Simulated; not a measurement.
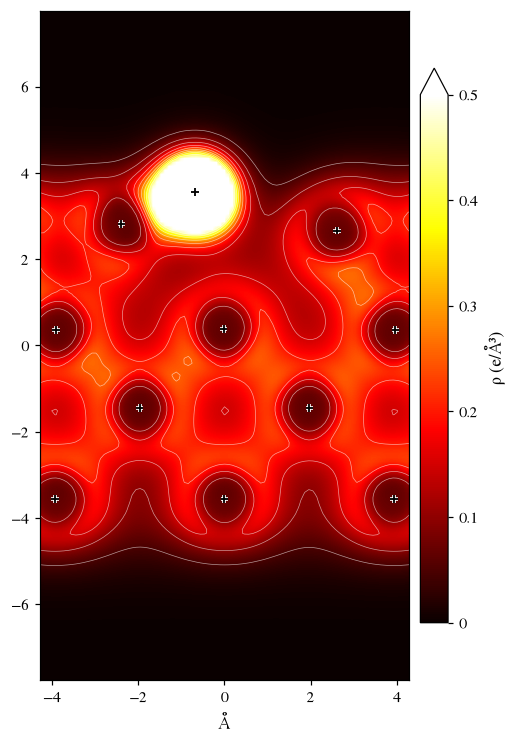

The valence electron density on a plane through atoms (crosses mark nuclei in the plane).

Level of theory: DFT PBE, scalar-relativistic, plane waves, PAW.

Candidates:
A. SiO$_{2}$, a = 5.02 Å, b = 5.02 Å, c = 5.51 Å, α = 90.00°, β = 90.00°, γ = 120.00°. Space group P3₁21; a structure from a database of computed crystals, not necessarily the ambient phase; started from the database_152 prototype, which need not be the ambient phase.
B. CaSi$_{2}$, a = 3.88 Å, b = 3.88 Å, c = 30.38 Å, α = 90.00°, β = 90.00°, γ = 120.00°. Space group R-3m; a structure from a database of computed crystals, not necessarily the ambient phase; started from the database_166 prototype, which need not be the ambient phase.
C. Ti$_{8}$Al$_{24}$N (slab), a = 7.87 Å, b = 8.02 Å, c = 25.07 Å, α = 90.00°, β = 90.00°, γ = 90.00°. Relaxed with some atoms held in place (force components of up to 0.4 eV/Å remain on those); computed without spin polarisation.

Which candidate gave the map?

Answer. Candidate C: Ti$_{8}$Al$_{24}$N on the (010) plane of the calculation cell, a cut from vacuum to vacuum, which holds Al and N. Al–N (1.87 Å): ρ is about 0.7 e/Å³ halfway.

Wall time of the runs: PBE cell relaxation (2 runs, 6 to 9 atoms), 36 to 90 s each on one thread; PBE relaxation (33 atoms), 8.9 min on 4 threads. They ran on Intel Xeon 6975P-C (Granite Rapids). This isn't a like-for-like benchmark. The hosts were shared, and the program was a development build.
